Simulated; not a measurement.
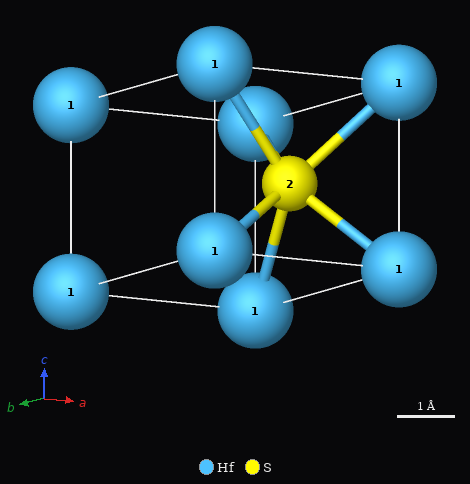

**Figure 1.** The starting structure (ball-and-stick view of the cell of the calculation, seen at an oblique angle; atoms are numbered from 1 in the order of the input). Near neighbours in the crystal (not all of them lie inside the picture): Hf has 6 S at 2.64 Å; S has 6 Hf at 2.64 Å.

Run report: HfS, geometry relaxation

The run: geometry relaxation of HfS (P-6m2, 2 atoms in the cell). Method and program: DFT PBE, scalar-relativistic, plane waves, PAW, no spin polarisation.

The structure derives from a Materials Project entry. It belongs to a series of runs on one base structure; here: volume × 1.03, shape and atoms relaxed. Figures and captions count atoms from 1; the log counts them from 0 in places.

**Log**
```
Engine: dft, x86_64-unknown-linux-gnu
Pseudopotentials: kind: paw
Pseudopotential: Hf, paw, valence charge 26, recommended cutoff 420 eV (normal), Hf.paw
Pseudopotential: S, paw, valence charge 6, recommended cutoff 420 eV (normal), S.paw
Functional definition: PBE
  parameter kappa = 0.804
  parameter beta = 0.06672455060314922
  exchange = pbe_x(kappa = kappa, mu = beta*pi^2/3)
  correlation = pbe_c(beta = beta)
Crystal: 2 atoms, lattice volume = 35.557 Å³
Basis set: ecut = 420 eV, 695 PW (Γ), exchange–correlation on 48×48×48 points (8 copies of the dense FFT grid, shifted against one another)
Bands: 20, of which v1, the nominal top of the filled ones, is band 16 counted from 1 (15 counted from 0)
Symmetry: 12 space group operations
Space group: P-6m2 (ITA 187), of the structure as read, at distance tolerance 3.3e-5 Å
k-points: 133 of 1728 (time reversal used)
Non-local potential: Hf, projectors of the file, l = 0: 3, l = 1: 2, l = 2: 2, l = 3: 3
Non-local potential: S, projectors of the file, l = 0: 2, l = 1: 2, l = 2: 2
PAW form: soft (Blöchl's): semilocal exchange-correlation on the pseudo side does not see the compensation charge
PAW one-centre angular grid: Hf, 590 points (default); XC on 64 Gauss nodes
PAW one-centre angular grid: S, 110 points (default); XC on 64 Gauss nodes
Initial density: superposition of atomic densities (neutral atoms: chi_scale 0, normalization atom), corrected by the library's trained network
Initial wavefunctions: pseudopotential atomic-orbital guess
Functional: x = pbe(κ = 0.804, μ = 0.2195149727645171), c = pbe(β = 0.06672455060314922)
SCF iter   1: F=—  HF=-16626.402729 eV  |F-HF|=—  |Δ(HF+E_count)|=         —  Δρ=5.20e-3  dr2=1.16e-2  ethr=1.77e-3  ⟨swp⟩=5.0  Hψ=11386  notcnv=0
preconditioner: auto → none  [metal: Δε(μ)=0.058 eV  Ē_g=17.174 eV  σ=0.100 eV  W_gap=0.32  n_scr=8 (ndim 8)  ℏωp=34.1 eV  f_vac=0.000  D(μ)=0.11/eV (n_scr^D=0)  sad-step TF]
SCF iter   2: F=—  HF=-16626.401271 eV  |F-HF|=—  |Δ(HF+E_count)|=   1.46e-3  Δρ=3.28e-3  dr2=5.14e-3  ethr=3.63e-5  ⟨swp⟩=1.2  Hψ=3754  notcnv=0
SCF iter   3: F=—  HF=-16626.400902 eV  |F-HF|=—  |Δ(HF+E_count)|=   3.68e-4  Δρ=1.52e-3  dr2=1.37e-3  ethr=1.61e-5  ⟨swp⟩=2.0  Hψ=4290  notcnv=0
SCF iter   4: F=—  HF=-16626.400212 eV  |F-HF|=—  |Δ(HF+E_count)|=   6.90e-4  Δρ=2.89e-4  dr2=1.29e-5  ethr=4.29e-6  ⟨swp⟩=2.0  Hψ=4657  notcnv=0
SCF iter   5: F=—  HF=-16626.400247 eV  |F-HF|=—  |Δ(HF+E_count)|=   3.51e-5  Δρ=4.59e-5  dr2=8.34e-7  ethr=4.04e-8  ⟨swp⟩=2.0  Hψ=4787  notcnv=0
SCF iter   6: F=—  HF=-16626.400247 eV  |F-HF|=—  |Δ(HF+E_count)|=   1.51e-8  Δρ=2.54e-5  dr2=2.60e-7  ethr=3.13e-10  ⟨swp⟩=9.5  Hψ=22986  notcnv=0
SCF iter   7: F=-16626.400247 eV  HF=-16626.400247 eV  |F-HF|=4.53e-8  |Δ(HF+E_count)|=   7.70e-8  Δρ=7.58e-6  dr2=2.64e-8  ethr=3.13e-10  ⟨swp⟩=8.0  Hψ=17032  notcnv=0
SCF 1 converged in 7 iterations: F = -16626.400247 eV  dr2 = 2.64e-8
  greatest PAW one-centre occupation: 0.998 electrons in one spin orbital (limit 2), on the Hf atom at site 0 (counted from 0), in its partial waves of l = 3
relax step   1: F+E_penalty+E_count = -16626.40024732 eV  Δ(F+E_penalty+E_count) = +0.000e0 eV  max|allowed force component| = 4.163e-17 eV/Å  Δτ_max = 0.0000 Å  P = -4.182 GPa  Ω = 35.557 Å³  fix = [volume]  reactions: volume -4.182 GPa  (7 SCF iters, dr2 threshold 1.00e-7 eV, accepted)
Basis set: ecut = 420 eV, 671 PW (Γ), exchange–correlation on 48×48×48 points (8 copies of the dense FFT grid, shifted against one another)
Initial density: handed on by an earlier stage of this run
Initial wavefunctions: those handed on with the density
iter 1 solved again at ethr=4.43e-7 eV; its pass at ethr=3.10e-3 eV (dr2=1.42e-4 eV) is discarded
SCF iter   1: F=—  HF=-16626.400317 eV  |F-HF|=—  |Δ(HF+E_count)|=         —  Δρ=5.62e-4  dr2=1.49e-4  ethr=4.43e-7  ⟨swp⟩=2.6  Hψ=14339  notcnv=0
preconditioner: auto → none  [metal: Δε(μ)=0.059 eV  Ē_g=17.204 eV  σ=0.100 eV  W_gap=0.32  n_scr=8 (ndim 8)  ℏωp=34.1 eV  f_vac=0.000  D(μ)=0.11/eV (n_scr^D=0)]
SCF iter   2: F=—  HF=-16626.400289 eV  |F-HF|=—  |Δ(HF+E_count)|=   2.75e-5  Δρ=1.88e-4  dr2=7.82e-6  ethr=4.43e-7  ⟨swp⟩=2.0  Hψ=3720  notcnv=0
SCF iter   3: F=—  HF=-16626.400288 eV  |F-HF|=—  |Δ(HF+E_count)|=   1.69e-6  Δρ=5.55e-5  dr2=5.68e-7  ethr=2.44e-8  ⟨swp⟩=2.0  Hψ=4440  notcnv=0
SCF iter   4: F=-16626.400288 eV  HF=-16626.400288 eV  |F-HF|=8.97e-9  |Δ(HF+E_count)|=   1.52e-7  Δρ=3.05e-5  dr2=1.10e-7  ethr=6.25e-10  ⟨swp⟩=9.6  Hψ=23059  notcnv=0
SCF 2 converged in 4 iterations: F = -16626.400288 eV  dr2 = 1.10e-7
  Residual-converged pass: ⟨swp⟩=1.0  Hψ=3194  notcnv=0  max |occ|·‖R‖ = 7.0e-9 eV (tolerance 1.0e-8 eV)  dr2=1.10e-7  dr2_onsite=1.93e-8  max |Δocc| = 5.1e-10
relax step   2: F+E_penalty+E_count = -16626.40028760 eV  Δ(F+E_penalty+E_count) = -4.028e-5 eV  max|allowed force component| = 5.667e-17 eV/Å  Δτ_max = 0.0000 Å  P = -4.115 GPa  Ω = 35.557 Å³  energy of the carried Pulay correction = +1.281e-6 eV  fix = [volume]  reactions: volume -4.115 GPa  (4 SCF iters, dr2 threshold 2.00e-7 eV, accepted)
iter 1 solved again at ethr=9.51e-8 eV; its pass at ethr=3.10e-3 eV (dr2=3.04e-5 eV) is discarded
SCF iter   1: F=—  HF=-16626.400364 eV  |F-HF|=—  |Δ(HF+E_count)|=         —  Δρ=2.44e-4  dr2=3.14e-5  ethr=9.51e-8  ⟨swp⟩=2.6  Hψ=14053  notcnv=0
preconditioner: auto → none  [metal: Δε(μ)=0.045 eV  Ē_g=17.201 eV  σ=0.100 eV  W_gap=0.25  n_scr=8 (ndim 8)  ℏωp=34.1 eV  f_vac=0.000  D(μ)=0.11/eV (n_scr^D=0)]
SCF iter   2: F=—  HF=-16626.400379 eV  |F-HF|=—  |Δ(HF+E_count)|=   1.44e-5  Δρ=7.46e-5  dr2=1.52e-6  ethr=9.51e-8  ⟨swp⟩=2.0  Hψ=3793  notcnv=0
SCF iter   3: F=-16626.400378 eV  HF=-16626.400378 eV  |F-HF|=2.28e-7  |Δ(HF+E_count)|=   4.38e-7  Δρ=2.32e-5  dr2=1.36e-7  ethr=6.22e-10  ⟨swp⟩=9.5  Hψ=23162  notcnv=0
SCF 3 converged in 3 iterations: F = -16626.400378 eV  dr2 = 1.36e-7
relax step   3: F+E_penalty+E_count = -16626.40037808 eV  Δ(F+E_penalty+E_count) = -9.049e-5 eV  max|allowed force component| = 3.238e-17 eV/Å  Δτ_max = 0.0000 Å  P = -4.146 GPa  Ω = 35.557 Å³  energy of the carried Pulay correction = +6.945e-7 eV  fix = [volume]  reactions: volume -4.146 GPa  (3 SCF iters, dr2 threshold 1.99e-7 eV, accepted)
Initial wavefunctions: pseudopotential atomic-orbital guess (no wavefunctions were taken with the density)
iter 1 solved again at ethr=2.11e-8 eV; its pass at ethr=3.10e-3 eV (dr2=6.76e-6 eV) is discarded
SCF iter   1: F=—  HF=-16626.400353 eV  |F-HF|=—  |Δ(HF+E_count)|=         —  Δρ=2.33e-5  dr2=1.32e-7  ethr=2.11e-8  ⟨swp⟩=3.2  Hψ=19453  notcnv=0
preconditioner: auto → none  [metal: Δε(μ)=0.042 eV  Ē_g=17.201 eV  σ=0.100 eV  W_gap=0.23  n_scr=8 (ndim 8)  ℏωp=34.1 eV  f_vac=0.000  D(μ)=0.11/eV (n_scr^D=0)]
SCF iter   2: F=—  HF=-16626.400381 eV  |F-HF|=—  |Δ(HF+E_count)|=   2.80e-5  Δρ=1.32e-5  dr2=4.61e-8  ethr=4.13e-10  ⟨swp⟩=2.0  Hψ=4806  notcnv=0
SCF iter   3: F=—  HF=-16626.400381 eV  |F-HF|=—  |Δ(HF+E_count)|=   1.78e-8  Δρ=7.05e-6  dr2=4.43e-9  ethr=1.44e-10  ⟨swp⟩=2.0  Hψ=4764  notcnv=0
SCF iter   4: F=—  HF=-16626.400381 eV  |F-HF|=—  |Δ(HF+E_count)|=   3.02e-9  Δρ=1.10e-6  dr2=3.13e-10  ethr=1.38e-11  ⟨swp⟩=2.0  Hψ=4247  notcnv=0
SCF iter   5: F=-16626.400381 eV  HF=-16626.400381 eV  |F-HF|=1.09e-11  |Δ(HF+E_count)|=  1.82e-11  Δρ=2.60e-7  dr2=1.36e-11  ethr=1.00e-12  ⟨swp⟩=6.0  Hψ=12604  notcnv=0
SCF 4 converged in 5 iterations: F = -16626.400381 eV  dr2 = 1.36e-11
relax step   4: F+E_penalty+E_count = -16626.40038073 eV  Δ(F+E_penalty+E_count) = -2.648e-6 eV  max|allowed force component| = 3.007e-17 eV/Å  Δτ_max = 0.0000 Å  P = -4.146 GPa  Ω = 35.557 Å³  fix = [volume]  reactions: volume -4.146 GPa  stress off target by 2.26e-3 GPa on what of the cell is left free  SCF on the basis re-selected at this cell (its energy is not comparable with the rows above)  (5 SCF iters)
```

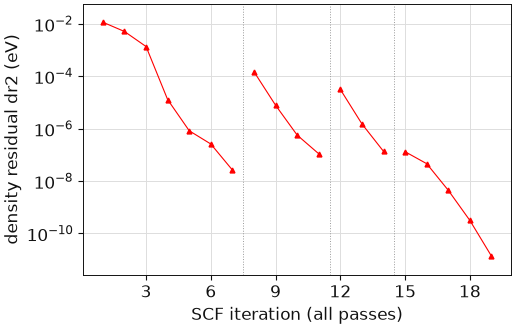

**Figure 2.** Convergence of the self-consistent field: density residual dr2 against the SCF iteration. The dotted lines part the SCF passes of the relaxation: geometry steps, rejected trials and re-solves on a re-selected basis. The passes take 7, 4, 3 and 5 iterations.

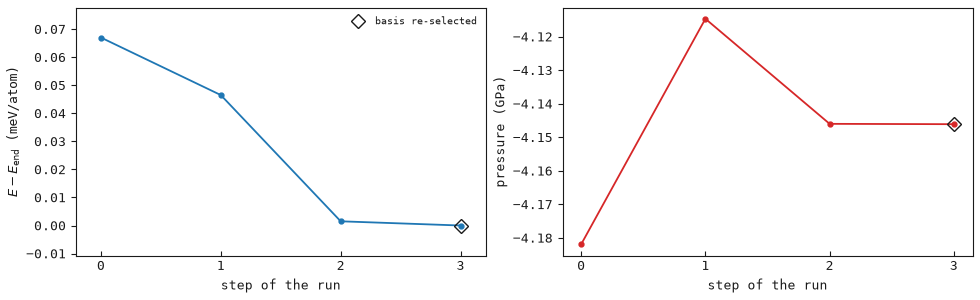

**Figure 3.** Progress of the relaxation, step by step (the first geometry is step 0 here and step 1 in the log). Over 2 geometry steps the energy falls by 0.1 meV per atom. All forces vanish by symmetry, so only the cell relaxes. Pressure: −4.18 GPa at the start and −4.15 GPa at the end. The atoms keep their places relative to the cell (all moves are under 0.005 Å). The space group stays P-6m2 (No. 187). A last SCF at the same geometry on a re-selected plane-wave basis shifts the energy by next to nothing (0.0 meV per atom).

```
basis re-selected at this cell: Δ(F+E_penalty+E_count) = -2.648e-6 eV, ΔP = -0.000 GPa vs the last step (what re-selecting the basis moved, of the pressure what is left beyond the Pulay correction that the steps carried, after the strain that the cell walked since its last selection, with what the two solves' SCF thresholds leave and, on support functions, any second-order correction that the steps lacked; it is no measure of the basis error at this ecutwfc). This SCF's stress stands 2.26e-3 GPa from its target on what of the cell is left free (relax.cell.stress_tol is 1.00e-1 GPa) and its largest allowed force component is 3.01e-17 eV/Å (relax.f_tol is 1.00e-2 eV/Å): within both
SCF converged after 5 iterations
Free energy (F): -16626.400381 eV
Harris-Foulkes:  -16626.400381 eV  (|F-HF|=1.09e-11)
Internal energy: -16626.399828 eV  (E = F + TS)
E sigma→0 (E₀):  -16626.400104 eV
Entropy (-TS):   -0.000553 eV (-0.276 meV/atom)
Fermi energy:    17.816121 eV
--- Per-component energies (eV) ---
  E_band       = 10.681576
  E_kinetic    = 531.648098
  E_local      = -5778.740259  (includes V_loc(G=0)·N_el)
  E_nonlocal   = -1216.954930
  E_hartree    = 2704.210922
  E_xc         = -397.929834
  E_vxc        = -355.012093  (∫ρ·V_xc dr)
  E_paw        = -7526.575451  (= ΣΔE_a)
  E_vpaw       = 1421.318930  (= ΣTr[D̂ρ^β])
  E_aug_tail   = 0.000001  (compensation charges beyond the density's cutoff)
  E_ewald      = -4942.058375
  E_smearing   = -0.000553  (= −TS)
  E_closure    = -0.000000  (closes the sum)
  Σ components = -16626.400381   (vs F -16626.400381, Δ=0.00e0)
--- Forces (eV/Å), atoms counted from 1 ---
  atom   1  Hf     0.00000000    -0.00000000    -0.00000000
  atom   2  S      0.00000000    -0.00000000     0.00000000
  max |Σ_I F_I| component: 1.27e-16 eV/Å
--- Stress (GPa, compression-positive) ---
       -4.144970       0.000000      -0.000000
        0.000000      -4.144970      -0.000000
       -0.000000      -0.000000      -4.148353
  P = ⅓ Tr σ = -4.1461 GPa (-41.461 kbar)
--- Band table (eV; the first three rows and the last of 133) ---
  k-point 0: bands = ["-44.9835", "-13.7251", "-13.4880", "-13.4880", "1.6669", "5.0375", "5.0378", "5.0378", "5.0395", "5.0395", "5.0811", "5.1151", "13.7995", "13.7995", "13.9467", "14.8013", "19.0211", "20.2168", "20.2168", "20.5529"]
  k-point 1: bands = ["-44.9831", "-13.7414", "-13.4867", "-13.4867", "1.7443", "5.0362", "5.0371", "5.0371", "5.0405", "5.0405", "5.0809", "5.1151", "13.1577", "13.8318", "13.8318", "15.5058", "19.2384", "19.4898", "19.4898", "21.1934"]
  k-point 2: bands = ["-44.9819", "-13.7855", "-13.4832", "-13.4832", "1.9646", "5.0330", "5.0349", "5.0349", "5.0437", "5.0437", "5.0800", "5.1151", "12.0349", "13.9193", "13.9193", "16.4586", "18.7325", "18.7325", "19.7954", "21.4985"]
  k-point 132: bands = ["-44.9617", "-13.8695", "-13.6900", "-13.6624", "3.3538", "5.0411", "5.0433", "5.0466", "5.0469", "5.0782", "5.1020", "5.1314", "10.7387", "11.3116", "12.6718", "17.4391", "20.0575", "21.3396", "21.7299", "23.0711"]
--- Relaxed structure (3 steps of the walk, 3 accepted, 1 SCFs on fresh bases) ---
  F+E_penalty+E_count = -16626.40038073 eV   max|allowed force component| = 3.007e-17 eV/Å   (the final SCF, on the basis selected at the relaxed cell)
  cell:  # Å, volume = 35.5570 Å³
    - [3.436195434534362, -2.8900998832273243e-11, 7.366204891355687e-20]
    - [-1.718097717242152, 2.9758325386893163, -3.6831024456246756e-20]
    - [7.480262182293403e-20, -5.715711811994896e-33, 3.4772732880679986]
  atoms:
    - { symbol: Hf, position: [-3.7007434155248937e-17, 1.3822758992838986e-33, -3.3500043770299233e-34] }
    - { symbol: S, position: [0.6666666666666665, 0.3333333333333333, 0.49999999999999994] }
```

**Trajectory as extended XYZ (Å, eV, eV/Å), 4 frames, from step=1 to step=4**
```
2
Lattice="3.4322 0.0000 0.0000 -1.7161 2.9724 0.0000 0.0000 0.0000 3.4854" Properties=species:S:1:pos:R:3:forces:R:3 step=1 energy=-16626.40025 pressure_GPa=-4.18
Hf    0.0000    0.0000    0.0000    0.0000   0.0000   0.0000
S     1.7161    0.9908    1.7427    0.0000   0.0000   0.0000
2
Lattice="3.4396 0.0000 0.0000 -1.7198 2.9788 0.0000 0.0000 0.0000 3.4704" Properties=species:S:1:pos:R:3:forces:R:3 step=2 energy=-16626.40029 pressure_GPa=-4.11
Hf    0.0000    0.0000    0.0000    0.0000   0.0000   0.0000
S     1.7198    0.9929    1.7352    0.0000   0.0000   0.0000
2
Lattice="3.4362 0.0000 0.0000 -1.7181 2.9758 0.0000 0.0000 0.0000 3.4773" Properties=species:S:1:pos:R:3:forces:R:3 step=3 energy=-16626.40038 pressure_GPa=-4.15
Hf    0.0000    0.0000    0.0000    0.0000   0.0000   0.0000
S     1.7181    0.9919    1.7386    0.0000   0.0000   0.0000
2
Lattice="3.4362 0.0000 0.0000 -1.7181 2.9758 0.0000 0.0000 0.0000 3.4773" Properties=species:S:1:pos:R:3:forces:R:3 step=4 energy=-16626.40038 pressure_GPa=-4.15
Hf    0.0000    0.0000    0.0000    0.0000   0.0000   0.0000
S     1.7181    0.9919    1.7386    0.0000   0.0000   0.0000
```

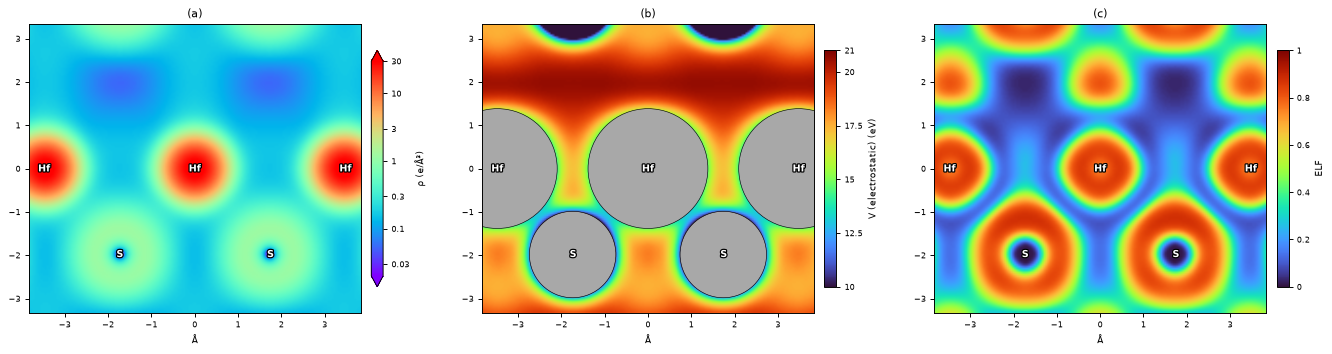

**Figure 4.** (a) valence charge density (pseudo); (b) electrostatic potential (local pseudopotential plus Hartree) felt by an electron; (c) electron localisation function on the (110) plane of the conventional cell. Grey discs, where drawn, cover atomic cores. The section cuts through Hf and S sites. Hf–S (2.64 Å): the density is about 0.35 e/Å³ at the midpoint; the ELF is about 0.30 at the midpoint; no shared pair; the contact is polar. Away from the nuclei the density in this plane falls to 0.05 e/Å³ at its lowest. The strong features right at Hf lie inside the PAW spheres (semicore, d or f shells) and say nothing about bonding. Outside the cores the potential energy rises away from the atoms and is highest about 2.0 Å from the nearest atoms; outside the discs it spans about 10 eV, and its zero is arbitrary. The fields are those of the smooth PAW valence density.

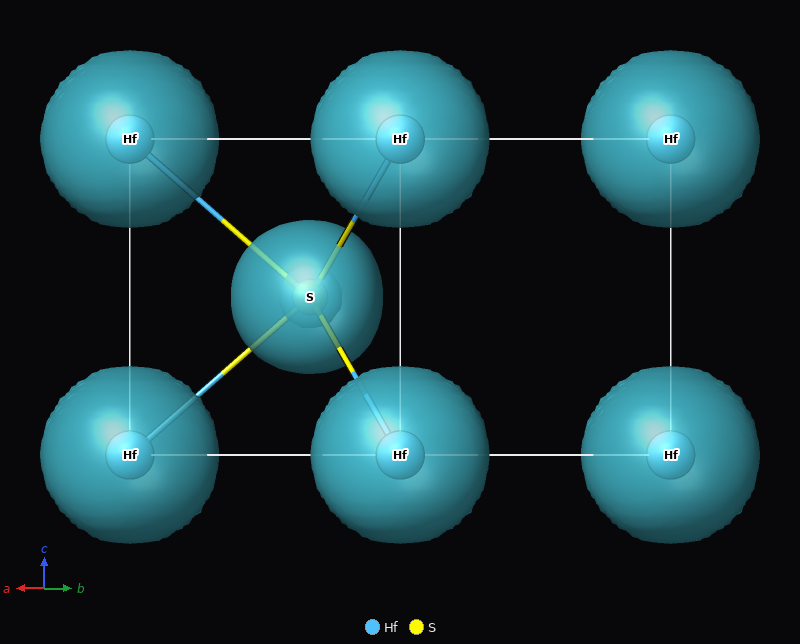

**Figure 5.** Isosurface of the valence charge density (pseudo) at 0.8 e/Å³ (cyan), seen along [110]. Sticks mark near contacts. The outline is the cell set on symmetry axes. At this value the density breaks into separate islands; it holds about 75 % of the electrons treated as valence (semicore included). It is pinched off along the Hf–S (2.64 Å) contacts. On the grid the lowest density along these lines, outside the cores, is 0.34 e/Å³ (Hf–S, 2.64 Å).

The run was set up as follows.

**The input**
```yaml
crystal:
  lattice:
    - [3.4322098811, 0.0, 0.0]
    - [-1.7161049405, 2.9723809481, 0.0]
    - [0.0, 0.0, 3.485353741]
  atoms:
    - { symbol: Hf, position: [0.0, 0.0, 0.0] }
    - { symbol: S, position: [0.6666666667, 0.3333333333, 0.5] }
basis:
  ecutwfc: 420
kpoints:
  mp_grid: { grid: [12, 12, 12] }
hamiltonian:
  xc: pbe
scf:
  occupations: { method: gaussian, width: 0.1 }
output:
  forces: true
  stress: true
  eigenvalues: true
  write_density: true
  write_potential: true
  elf: true
  volumetric_format: npy
relax:
  adjacent_minimum: "off"
  f_tol: 0.01
  max_steps: 30
  cell: { stress_tol: 0.1, fix: [volume] }
```

Command:
```bash
dft run input.yaml --threads 1 --pin off --max-ram 2560MiB --backend cpu --events-out ev --progress --plain --runs-dir out
```

**Key numbers**

```csv
quantity,value
outcome,converged
space group (tolerance 0.01 Å),P-6m2 (187)
electrons treated,32
free energy,−16626.4004 eV
Fermi energy,17.816 eV
gap on the k-point mesh,none (metallic)
pressure,−4.15 GPa
final volume,35.56 Å³
largest force (length of the vector) at the end,under 0.001 eV/Å
final cell,"a = 3.436 Å, b = 3.436 Å, c = 3.477 Å, α = 90.00°, β = 90.00°, γ = 120.00°"
hardware,"1 thread of Intel Xeon @ 2.70GHz, 189 GiB of memory available, shared host"
wall time,42 s
peak memory,0.44 GiB
```

**Notes**

Spin–orbit coupling is left out, which matters for Hf.
